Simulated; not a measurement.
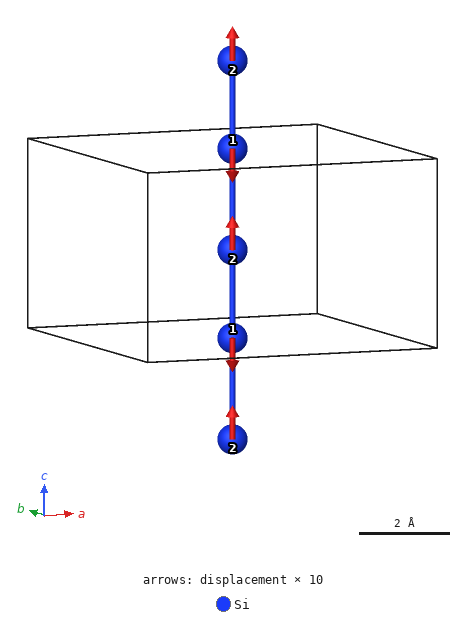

A relaxation of a wire of composition Si. The starting structure is drawn; red arrows show the displacements (the part carried along by the change of the cell is left out), magnified 10 times.

A ball-and-stick model of the cell of the calculation, with the vacuum cut short, seen slightly off an axis.

Case: dimerised chain of atoms.

Computed with an electronic-structure code, DFT PBE, scalar-relativistic, plane waves, PAW. (plane-wave cutoff 420 eV; k-point mesh 1 × 1 × 15; occupations gaussian; smearing width 0.05 eV; collinear spin; cell relaxed at fixed a, b, alpha, beta, gamma; force threshold 0.01 eV/Å; at most 45 steps)

Q: Describe the change and its energy.

A: The energy falls by 0.303 eV per cell of the calculation in 2 accepted moves (3 points after the start). Largest force component: 3.4 eV/Å at the start, 0.0067 eV/Å at the end. At 1 point the geometry stayed and the basis and grid were re-selected for the new cell (energy shift of 0.4 meV per cell of the calculation at most each time). The largest moves relative to the structure's centre, 0.077 Å, are those of Si1 and Si2. Along the periodic axis the drawn cell goes c 4.263 → 4.429 Å (+3.9 %). Some distances before and after: Si1–Si2 1.982 → 2.214 Å, Si1–Si2 (another image) 2.281 → 2.215 Å. The program noted that the starting moments weren't kept.

Limits of the set-up: the k-point mesh may be coarse for a cell with partly filled bands.

A run of the PBE cell relaxation behind this (2 atoms in its input) took 18 s of wall time on 2 threads of Arm Neoverse V1, with a peak memory of 0.5 GiB. Launch command: `dft run input.yaml --threads 2 --pin off --max-ram 5120MiB --backend cpu --events-out ev --progress --plain --runs-dir out`. The host was shared, so the time is rough. The program was a development build.
